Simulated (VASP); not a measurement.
Consider Ho.

Input file:

```
from ase import Atoms
from ase.calculators.vasp import Vasp
from ase.dft.bandgap import bandgap

atoms = Atoms(
    ['Ho'],
    cell=[[0.0, 2.4942453452, 2.4942453452], [2.4942453452, 0.0, 2.4942453452], [2.4942453452, 2.4942453452, 0.0]],
    scaled_positions=[[0.0, 0.0, 0.0]],
    pbc=True,
)
atoms.set_initial_magnetic_moments([4.0])
calc = Vasp(
    directory='calc',
    xc='rpbe',
    pp='PBE',
    setups='materialsproject',
    prec='Accurate',
    encut=520,
    ediff=1e-07,
    ismear=0,
    sigma=0.02,
    lreal=False,
    lasph=True,
    nelm=120,
    algo='Normal',
    isif=2,
    lwave=False,
    lcharg=True,
    ispin=2,
    lorbit=11,
    lmaxmix=6,
    lelf=True,
    lvhar=True,
    kpts=[9, 9, 9],
    gamma=True,
)
atoms.calc = calc

print('energy (eV):', atoms.get_potential_energy())
print('free energy (eV):', atoms.get_potential_energy(force_consistent=True))
print('forces (eV/A):')
print(atoms.get_forces())
print('stress (eV/A^3, Voigt):', atoms.get_stress())
print('Fermi level (eV):', calc.get_fermi_level())
print('moment (muB):', atoms.get_magnetic_moment())
print('site moments (muB):', atoms.get_magnetic_moments())
gap, top, bottom = bandgap(calc)
print('band gap (eV):', gap, 'from (spin, k, band)', top, 'to', bottom)
```

Run with:

```sh
python run.py
```

Below, planes, directions and counts refer to the conventional cell (a = 4.99 Å, b = 4.99 Å, c = 4.99 Å, α = 90.00°, β = 90.00°, γ = 90.00°).

Space group Fm-3m; a cell that goes back to a database of computed crystals (as listed there, or changed since), not necessarily the ambient phase; spin-polarised.

Theory: Kohn-Sham DFT of a periodic cell, RPBE, VASP PAW PBE potentials, materialsproject (VASP).

### Predict the valence pseudo-density between the atoms.

Ho–Ho (3.53 Å): ρ is about 0.11 e/Å³ halfway.

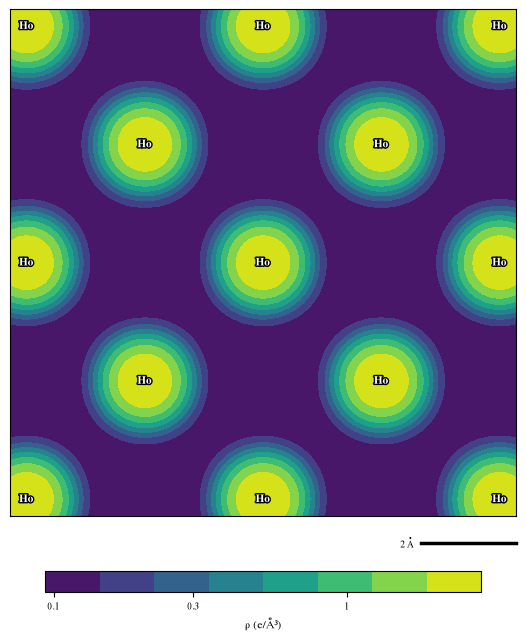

Computed valence pseudo-density on the (010) plane of the conventional cell. 

The RPBE single point behind this took 29 s of wall time on one MPI rank of Intel Xeon Platinum 8488C (Sapphire Rapids). The host was shared with other jobs, which can slow a run.
